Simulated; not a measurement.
## Al9Cu4: nudged elastic band (part 1 of 3)

The run: nudged elastic band of Al9Cu4 (defect cell, 13 atoms in the cell). Method and program: DFT PBE, scalar-relativistic, plane waves, PAW, no spin polarisation.

The structure derives from a Materials Project entry. It belongs to a series of runs on one base structure; here: climbing-image band for the jump of Al by 4.09 A.

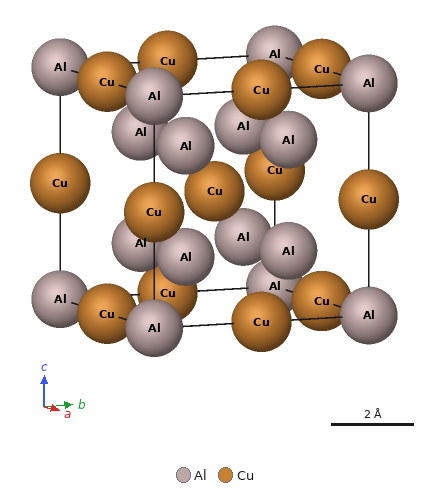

Fig. 1: The input geometry (spheres-only view of the cell of the calculation, seen slightly off an axis). An atom can appear more than once, as a periodic image.

### Results in brief

| quantity | value |
| --- | --- |
| outcome | converged |
| highest image above the start | 0.759 eV |
| highest image above the end | 0.759 eV |
| electrons treated | 103 |
| hardware | 4 threads of Oxide Virtual Turin-like (Zen 5), 32 GiB of memory available, shared host |
| wall time | 29 min (CPU time 75 min) |
| peak memory | 2 GiB |

Whether the highest image is a saddle point, and of what order, was not checked.

### Input file
```yaml
crystal:
  lattice:
    - [0.0, 0.0, -5.7824626538]
    - [4.0892560504, -4.0892560504, 0.0]
    - [-4.0892560504, -4.0892560504, 0.0]
  atoms:
    - { symbol: Al, position: [0.2603520707, 0.7396751569, 0.2602833634] }
    - { symbol: Al, position: [0.7396389802, 0.2604082666, 0.2604056276] }
    - { symbol: Al, position: [0.2603479894, 0.2602818103, 0.7396766852] }
    - { symbol: Al, position: [0.7397059099, 0.7396198739, 0.739617184] }
    - { symbol: Al, position: [0.260378223, 0.2603159889, 0.260313122] }
    - { symbol: Al, position: [0.7396706095, 0.739587652, 0.2603746712] }
    - { symbol: Al, position: [0.260320795, 0.7397084988, 0.7397056064] }
    - { symbol: Al, position: [0.7396752816, 0.2603728519, 0.7395894073] }
    - { symbol: Cu, position: [0.5001992786, 2.871e-07, 3.137e-07] }
    - { symbol: Cu, position: [-3.82e-08, 0.4999349707, -3.137e-07] }
    - { symbol: Cu, position: [0.4999079644, 0.5000298154, 0.5000342982] }
    - { symbol: Cu, position: [3.82e-08, -2.871e-07, 0.4999251675] }
    - { symbol: Al, position: [-0.0001180109, 3.72105e-05, 4.29182e-05] }
basis:
  ecutwfc: 420
  xc_grid: 2
kpoints:
  mp_grid: { grid: [4, 4, 4], shift: [0.5, 0.5, 0.5] }
hamiltonian:
  xc: pbe
scf:
  occupations: { method: gaussian, width: 0.1 }
output:
  forces: true
neb:
  images: 5
  f_tol: 0.05
  max_iterations: 70
  order_check: false
  final_atoms:
    - { symbol: Al, position: [0.2397059099, 0.7396198739, 0.239617184] }
    - { symbol: Al, position: [0.7603479894, 0.2602818103, 0.2396766852] }
    - { symbol: Al, position: [0.2396389802, 0.2604082666, 0.7604056276] }
    - { symbol: Al, position: [0.7603520707, 0.7396751569, 0.7602833634] }
    - { symbol: Al, position: [0.2396752816, 0.2603728519, 0.2395894073] }
    - { symbol: Al, position: [0.760320795, 0.7397084988, 0.2397056064] }
    - { symbol: Al, position: [0.2396706095, 0.739587652, 0.7603746712] }
    - { symbol: Al, position: [0.760378223, 0.2603159889, 0.760313122] }
    - { symbol: Cu, position: [0.5000000382, -2.871e-07, -7.48325e-05] }
    - { symbol: Cu, position: [-9.20356e-05, 0.5000298154, 3.42982e-05] }
    - { symbol: Cu, position: [0.4999999618, 0.4999349707, 0.4999996863] }
    - { symbol: Cu, position: [0.0001992786, 2.871e-07, 0.5000003137] }
    - { symbol: Al, position: [-0.5001180109, 3.72105e-05, -0.4999570818] }
```

Launch command:
```bash
dft run input.yaml --threads 4 --pin off --max-ram 10240MiB --backend cpu --events-out ev --progress --plain --runs-dir out
```

### The program's output
```
Warning: neb: disabling space-group detection — the band's intermediate images generally break the endpoint symmetry, so no spatial operation reduces the k-mesh or symmetrises the density, except that a semilocal band can use its path's symmetry ahead of convergence; time reversal is kept, so that k and −k are solved as one point where they differ and the mesh holds both, and exact exchange and, on two spinor components, a DFT+U term hold to it where the run has them: on two components no moment then forms, and a state that bears one, which a typed moment (crystal.atoms[].spin; refused beside efield: under a hybrid functional) reaches, can lie lower, under hf by electronvolts; crystal.symmetry.detect: false (a key that needs symmetry detection or time reversal refuses this as the deck is read) with time_reversal: false beside it drops time reversal too
Engine: dft, x86_64-unknown-linux-gnu
Pseudopotentials: kind: paw
Pseudopotential: Al, paw, valence charge 3, recommended cutoff 420 eV (normal), Al.paw
Pseudopotential: Cu, paw, valence charge 19, recommended cutoff 420 eV (normal), Cu.paw
Functional definition: PBE
  parameter kappa = 0.804
  parameter beta = 0.06672455060314922
  exchange = pbe_x(kappa = kappa, mu = beta*pi^2/3)
  correlation = pbe_c(beta = beta)
parallel-image band execution: 4 concurrent image workers
NEB image 0
Crystal: 13 atoms, lattice volume = 193.389 Å³
Basis set: ecut = 420 eV, 3791 PW (Γ), exchange–correlation on 80×80×80 points (8 copies of the dense FFT grid, shifted against one another)
Bands: 65, of which v1, the nominal top of the filled ones, is band 52 counted from 1 (51 counted from 0)
Symmetry: 1 space group operations
k-points: 32 of 64 (time reversal used)
Non-local potential: Al, projectors of the file, l = 0: 2, l = 1: 2, l = 2: 1
Non-local potential: Cu, projectors of the file, l = 0: 3, l = 1: 2, l = 2: 3, l = 3: 1
PAW form: soft (Blöchl's): semilocal exchange-correlation on the pseudo side does not see the compensation charge
PAW one-centre angular grid: Al, 110 points (default); XC on 64 Gauss nodes
PAW one-centre angular grid: Cu, 590 points (default); XC on 64 Gauss nodes
Initial density: superposition of atomic densities (neutral atoms: chi_scale 0, normalization atom), corrected by the library's trained network
Initial wavefunctions: pseudopotential atomic-orbital guess
Functional: x = pbe(κ = 0.804, μ = 0.2195149727645171), c = pbe(β = 0.06672455060314922)
SCF iter   1: F=—  HF=-31339.243707 eV  |F-HF|=—  |Δ(HF+E_count)|=         —  Δρ=4.21e-3  dr2=2.66e-2  ethr=1.77e-3  ⟨swp⟩=7.3  Hψ=8970  notcnv=0  defer=2
preconditioner: auto → Resta (q_TF=auto, 2.456 Å⁻¹)  ε∞=10.3  [insulator: Δε(μ)=0.102 eV  Ē_g=7.361 eV  σ=0.100 eV  W_gap=0.51  n_scr=56 (ndim 8)  ℏωp=22.5 eV  f_vac=0.000  D(μ)=6.82/eV (n_scr^D=56)  ε∞_Penn≈10.3]
SCF iter   2: F=—  HF=-31339.242758 eV  |F-HF|=—  |Δ(HF+E_count)|=   9.48e-4  Δρ=1.41e-3  dr2=3.20e-3  ethr=2.58e-5  ⟨swp⟩=2.0  Hψ=3276  notcnv=0  defer=6
SCF iter   3: F=—  HF=-31339.242144 eV  |F-HF|=—  |Δ(HF+E_count)|=   6.14e-4  Δρ=8.62e-4  dr2=1.82e-3  ethr=3.11e-6  ⟨swp⟩=2.2  Hψ=2998  notcnv=0  defer=6
SCF iter   4: F=—  HF=-31339.241886 eV  |F-HF|=—  |Δ(HF+E_count)|=   2.58e-4  Δρ=1.15e-4  dr2=2.86e-5  ethr=1.77e-6  ⟨swp⟩=2.0  Hψ=2474  notcnv=0  defer=6
SCF iter   5: F=—  HF=-31339.241684 eV  |F-HF|=—  |Δ(HF+E_count)|=   2.02e-4  Δρ=1.64e-4  dr2=3.96e-5  ethr=2.77e-8  ⟨swp⟩=2.0  Hψ=3556  notcnv=0  defer=6
SCF iter   6: F=—  HF=-31339.241680 eV  |F-HF|=—  |Δ(HF+E_count)|=   4.28e-6  Δρ=5.90e-5  dr2=4.42e-6  ethr=2.77e-8  ⟨swp⟩=2.0  Hψ=2846  notcnv=0  defer=6
SCF iter   7: F=—  HF=-31339.241679 eV  |F-HF|=—  |Δ(HF+E_count)|=   5.90e-7  Δρ=1.99e-5  dr2=6.35e-7  ethr=4.30e-9  ⟨swp⟩=3.0  Hψ=3778  notcnv=0  defer=6
SCF iter   8: F=-31339.241679 eV  HF=-31339.241679 eV  |F-HF|=7.97e-9  |Δ(HF+E_count)|=   4.99e-8  Δρ=3.04e-6  dr2=2.17e-8  ethr=9.71e-11  ⟨swp⟩=3.0  Hψ=6837  notcnv=0
SCF 1 converged in 8 iterations: F = -31339.241679 eV  dr2 = 2.17e-8
  greatest PAW one-centre occupation: 1.000 electrons in one spin orbital (limit 2), on the Cu atom at site 8 (counted from 0), in its partial waves of l = 0
NSCF: frozen V_eff on 32 k-points
NEB image 6
SCF iter   1: F=—  HF=-31339.243749 eV  |F-HF|=—  |Δ(HF+E_count)|=         —  Δρ=4.20e-3  dr2=2.65e-2  ethr=1.77e-3  ⟨swp⟩=7.4  Hψ=8991  notcnv=0  defer=3
SCF iter   2: F=—  HF=-31339.242755 eV  |F-HF|=—  |Δ(HF+E_count)|=   9.95e-4  Δρ=1.41e-3  dr2=3.19e-3  ethr=2.57e-5  ⟨swp⟩=2.0  Hψ=3305  notcnv=0  defer=5
SCF iter   3: F=—  HF=-31339.242142 eV  |F-HF|=—  |Δ(HF+E_count)|=   6.13e-4  Δρ=8.61e-4  dr2=1.82e-3  ethr=3.10e-6  ⟨swp⟩=2.2  Hψ=2977  notcnv=0  defer=5
SCF iter   4: F=—  HF=-31339.241886 eV  |F-HF|=—  |Δ(HF+E_count)|=   2.57e-4  Δρ=1.15e-4  dr2=2.84e-5  ethr=1.76e-6  ⟨swp⟩=2.0  Hψ=2474  notcnv=0  defer=5
SCF iter   5: F=—  HF=-31339.241684 eV  |F-HF|=—  |Δ(HF+E_count)|=   2.02e-4  Δρ=1.64e-4  dr2=3.94e-5  ethr=2.76e-8  ⟨swp⟩=2.0  Hψ=3556  notcnv=0  defer=5
SCF iter   6: F=—  HF=-31339.241680 eV  |F-HF|=—  |Δ(HF+E_count)|=   4.16e-6  Δρ=6.39e-5  dr2=4.94e-6  ethr=2.76e-8  ⟨swp⟩=2.0  Hψ=3420  notcnv=0  defer=5
SCF iter   7: F=—  HF=-31339.241679 eV  |F-HF|=—  |Δ(HF+E_count)|=   7.41e-7  Δρ=1.78e-5  dr2=5.16e-7  ethr=4.79e-9  ⟨swp⟩=2.1  Hψ=2720  notcnv=0  defer=5
SCF iter   8: F=-31339.241679 eV  HF=-31339.241679 eV  |F-HF|=5.62e-9  |Δ(HF+E_count)|=   1.79e-8  Δρ=2.82e-6  dr2=2.08e-8  ethr=9.71e-11  ⟨swp⟩=4.0  Hψ=6644  notcnv=0
SCF 2 converged in 8 iterations: F = -31339.241679 eV  dr2 = 2.08e-8
[... from here on the iterations of each SCF are left out, up to the last one ...]
NSCF: frozen V_eff on 32 k-points
NEB end point (image 0): max|allowed force component| = 1.093e-3 eV/Å (the criterion of neb.relax_end_points is 1.000e-2)
NEB end point (image 6): max|allowed force component| = 1.093e-3 eV/Å (the criterion of neb.relax_end_points is 1.000e-2)
NEB image 1
preconditioner: auto → Resta (q_TF=auto, 2.456 Å⁻¹)  ε∞=10.3  [insulator: Δε(μ)=0.133 eV  Ē_g=7.392 eV  σ=0.100 eV  W_gap=0.60  n_scr=56 (ndim 8)  ℏωp=22.5 eV  f_vac=0.000  D(μ)=5.33/eV (n_scr^D=32)  ε∞_Penn≈10.3]
SCF 3 converged in 8 iterations: F = -31336.709631 eV  dr2 = 5.50e-8
NEB image 2
preconditioner: auto → Kerker (q_TF=auto, 2.456 Å⁻¹)  [metal: Δε(μ)=0.063 eV  Ē_g=7.439 eV  σ=0.100 eV  W_gap=0.34  n_scr=56 (ndim 8)  ℏωp=22.5 eV  f_vac=0.000  D(μ)=3.53/eV (n_scr^D=18)]
SCF 4 converged in 9 iterations: F = -31325.697166 eV  dr2 = 8.62e-8
NEB image 3
preconditioner: auto → Kerker (q_TF=auto, 2.456 Å⁻¹)  [metal: Δε(μ)=0.040 eV  Ē_g=7.480 eV  σ=0.100 eV  W_gap=0.22  n_scr=56 (ndim 8)  ℏωp=22.5 eV  f_vac=0.000  D(μ)=3.94/eV (n_scr^D=26)]
SCF 5 converged in 10 iterations: F = -31316.010742 eV  dr2 = 1.41e-8
NEB image 4
SCF 6 converged in 9 iterations: F = -31325.703244 eV  dr2 = 9.35e-8
NEB image 5
SCF 7 converged in 8 iterations: F = -31336.711442 eV  dr2 = 5.67e-8
NEB iter   1: max|band force component| = 2.393e1 eV/Å  barrier→ = 23.2309 eV  barrier← = 23.2309 eV  Δτ_max = 0.2000 Å  (60 SCF iters)
NEB image 1
Initial density: handed on by an earlier stage of this run
Initial wavefunctions: those handed on with the density
preconditioner: auto → Kerker (q_TF=auto, 2.456 Å⁻¹)  [metal: Δε(μ)=0.049 eV  Ē_g=7.360 eV  σ=0.100 eV  W_gap=0.27  n_scr=56 (ndim 8)  ℏωp=22.5 eV  f_vac=0.000  D(μ)=5.04/eV (n_scr^D=26)]
SCF 8 converged in 9 iterations: F = -31337.942854 eV  dr2 = 2.73e-8
NEB image 2
preconditioner: auto → Resta (q_TF=auto, 2.456 Å⁻¹)  ε∞=10.2  [insulator: Δε(μ)=0.139 eV  Ē_g=7.434 eV  σ=0.100 eV  W_gap=0.65  n_scr=56 (ndim 8)  ℏωp=22.5 eV  f_vac=0.000  D(μ)=3.33/eV (n_scr^D=18)  ε∞_Penn≈10.2]
SCF 9 converged in 9 iterations: F = -31331.414529 eV  dr2 = 1.10e-8
NEB image 3
preconditioner: auto → Kerker (q_TF=auto, 2.456 Å⁻¹)  [metal: Δε(μ)=0.084 eV  Ē_g=7.449 eV  σ=0.100 eV  W_gap=0.39  n_scr=56 (ndim 8)  ℏωp=22.5 eV  f_vac=0.000  D(μ)=3.32/eV (n_scr^D=18)]
SCF 10 converged in 10 iterations: F = -31326.640520 eV  dr2 = 1.52e-8
NEB image 4
preconditioner: auto → Resta (q_TF=auto, 2.456 Å⁻¹)  ε∞=10.2  [insulator: Δε(μ)=0.139 eV  Ē_g=7.433 eV  σ=0.100 eV  W_gap=0.65  n_scr=56 (ndim 8)  ℏωp=22.5 eV  f_vac=0.000  D(μ)=3.33/eV (n_scr^D=18)  ε∞_Penn≈10.2]
SCF 11 converged in 9 iterations: F = -31331.439792 eV  dr2 = 1.09e-8
NEB image 5
preconditioner: auto → Kerker (q_TF=auto, 2.456 Å⁻¹)  [metal: Δε(μ)=0.050 eV  Ē_g=7.360 eV  σ=0.100 eV  W_gap=0.27  n_scr=56 (ndim 8)  ℏωp=22.5 eV  f_vac=0.000  D(μ)=5.04/eV (n_scr^D=26)]
SCF 12 converged in 9 iterations: F = -31337.948783 eV  dr2 = 2.74e-8
NEB iter   2: max|band force component| = 1.273e1 eV/Å  barrier→ = 12.6012 eV  barrier← = 12.6012 eV  Δτ_max = 0.2000 Å  (46 SCF iters)
[... from here on the SCF iterations and repeated set-up lines of each step are left out, up to the last step ...]
NEB image 1
SCF 13 converged in 8 iterations: F = -31338.169654 eV  dr2 = 4.45e-8
NEB image 2
SCF 14 converged in 9 iterations: F = -31334.046058 eV  dr2 = 1.87e-8
NEB image 3
SCF 15 converged in 9 iterations: F = -31330.890292 eV  dr2 = 7.95e-8
NEB image 4
SCF 16 converged in 9 iterations: F = -31334.052630 eV  dr2 = 1.80e-8
NEB image 5
SCF 17 converged in 8 iterations: F = -31338.173117 eV  dr2 = 4.53e-8
NEB iter   3: max|band force component| = 1.080e0 eV/Å  barrier→ = 8.3514 eV  barrier← = 8.3514 eV  Δτ_max = 0.0418 Å  (43 SCF iters)
NEB image 1
SCF 18 converged in 8 iterations: F = -31338.168337 eV  dr2 = 3.08e-8
NEB image 2
SCF 19 converged in 7 iterations: F = -31334.155249 eV  dr2 = 7.57e-8
NEB image 3
SCF 20 converged in 8 iterations: F = -31330.935818 eV  dr2 = 3.57e-8
NEB image 4
SCF 21 converged in 7 iterations: F = -31334.161239 eV  dr2 = 7.54e-8
NEB image 5
SCF 22 converged in 8 iterations: F = -31338.171591 eV  dr2 = 3.13e-8
NEB iter   4: max|band force component| = 1.764e-1 eV/Å  barrier→ = 8.3059 eV  barrier← = 8.3059 eV  CI = image 3  Δτ_max = 0.0169 Å  (38 SCF iters)
NEB image 1
SCF 23 converged in 6 iterations: F = -31338.157015 eV  dr2 = 1.60e-8
NEB image 2
SCF 24 converged in 7 iterations: F = -31334.162708 eV  dr2 = 7.61e-9
NEB image 3
SCF 25 converged in 6 iterations: F = -31330.941496 eV  dr2 = 9.43e-8
NEB image 4
SCF 26 converged in 7 iterations: F = -31334.165679 eV  dr2 = 7.68e-9
NEB image 5
SCF 27 converged in 6 iterations: F = -31338.159676 eV  dr2 = 1.62e-8
NEB iter   5: max|band force component| = 6.077e-2 eV/Å  barrier→ = 8.3002 eV  barrier← = 8.3002 eV  CI = image 3  Δτ_max = 0.0130 Å  (32 SCF iters)
NEB image 1
SCF 28 converged in 6 iterations: F = -31338.149514 eV  dr2 = 8.80e-8
NEB image 2
SCF 29 converged in 6 iterations: F = -31334.159264 eV  dr2 = 2.85e-8
NEB image 3
SCF 30 converged in 6 iterations: F = -31330.945651 eV  dr2 = 6.24e-8
NEB image 4
SCF 31 converged in 6 iterations: F = -31334.161761 eV  dr2 = 3.05e-8
NEB image 5
SCF 32 converged in 6 iterations: F = -31338.152128 eV  dr2 = 8.79e-8
NEB iter   6: max|band force component| = 1.953e-1 eV/Å  barrier→ = 8.2960 eV  barrier← = 8.2960 eV  CI = image 3  Δτ_max = 0.0065 Å  (30 SCF iters)
NEB image 1
SCF 33 converged in 6 iterations: F = -31338.149536 eV  dr2 = 2.33e-8
NEB image 2
SCF 34 converged in 6 iterations: F = -31334.161859 eV  dr2 = 6.88e-9
NEB image 3
SCF 35 converged in 6 iterations: F = -31330.950082 eV  dr2 = 3.06e-8
NEB image 4
SCF 36 converged in 6 iterations: F = -31334.164386 eV  dr2 = 6.94e-9
NEB image 5
SCF 37 converged in 6 iterations: F = -31338.152200 eV  dr2 = 2.30e-8
NEB iter   7: max|band force component| = 2.718e-1 eV/Å  barrier→ = 8.2916 eV  barrier← = 8.2916 eV  CI = image 3  Δτ_max = 0.0130 Å  (30 SCF iters)
NEB image 1
SCF 38 converged in 6 iterations: F = -31338.150408 eV  dr2 = 3.01e-8
NEB image 2
SCF 39 converged in 6 iterations: F = -31334.168945 eV  dr2 = 1.93e-8
NEB image 3
SCF 40 converged in 6 iterations: F = -31330.963189 eV  dr2 = 7.22e-8
NEB image 4
SCF 41 converged in 6 iterations: F = -31334.171460 eV  dr2 = 1.91e-8
NEB image 5
SCF 42 converged in 6 iterations: F = -31338.153030 eV  dr2 = 3.02e-8
NEB iter   8: max|band force component| = 4.223e-1 eV/Å  barrier→ = 8.2785 eV  barrier← = 8.2785 eV  CI = image 3  Δτ_max = 0.0259 Å  (30 SCF iters)
NEB image 1
SCF 43 converged in 7 iterations: F = -31338.150528 eV  dr2 = 3.41e-8
NEB image 2
SCF 44 converged in 7 iterations: F = -31334.191189 eV  dr2 = 1.98e-8
NEB image 3
SCF 45 converged in 8 iterations: F = -31331.005917 eV  dr2 = 2.19e-8
NEB image 4
SCF 46 converged in 7 iterations: F = -31334.193621 eV  dr2 = 2.04e-8
NEB image 5
SCF 47 converged in 7 iterations: F = -31338.153064 eV  dr2 = 3.39e-8
NEB iter   9: max|band force component| = 7.158e-1 eV/Å  barrier→ = 8.2358 eV  barrier← = 8.2358 eV  CI = image 3  Δτ_max = 0.0517 Å  (36 SCF iters)
NEB image 1
SCF 48 converged in 8 iterations: F = -31338.147448 eV  dr2 = 1.42e-8
NEB image 2
SCF 49 converged in 7 iterations: F = -31334.268382 eV  dr2 = 6.05e-8
NEB image 3
SCF 50 converged in 8 iterations: F = -31331.158704 eV  dr2 = 6.96e-8
NEB image 4
SCF 51 converged in 7 iterations: F = -31334.270650 eV  dr2 = 6.08e-8
NEB image 5
SCF 52 converged in 8 iterations: F = -31338.149845 eV  dr2 = 1.41e-8
NEB iter  10: max|band force component| = 1.237e0 eV/Å  barrier→ = 8.0830 eV  barrier← = 8.0830 eV  CI = image 3  Δτ_max = 0.1027 Å  (38 SCF iters)
NEB image 1
SCF 53 converged in 8 iterations: F = -31338.131072 eV  dr2 = 5.18e-8
NEB image 2
SCF 54 converged in 8 iterations: F = -31334.544416 eV  dr2 = 2.71e-8
NEB image 3
SCF 55 converged in 9 iterations: F = -31331.710262 eV  dr2 = 3.44e-8
```
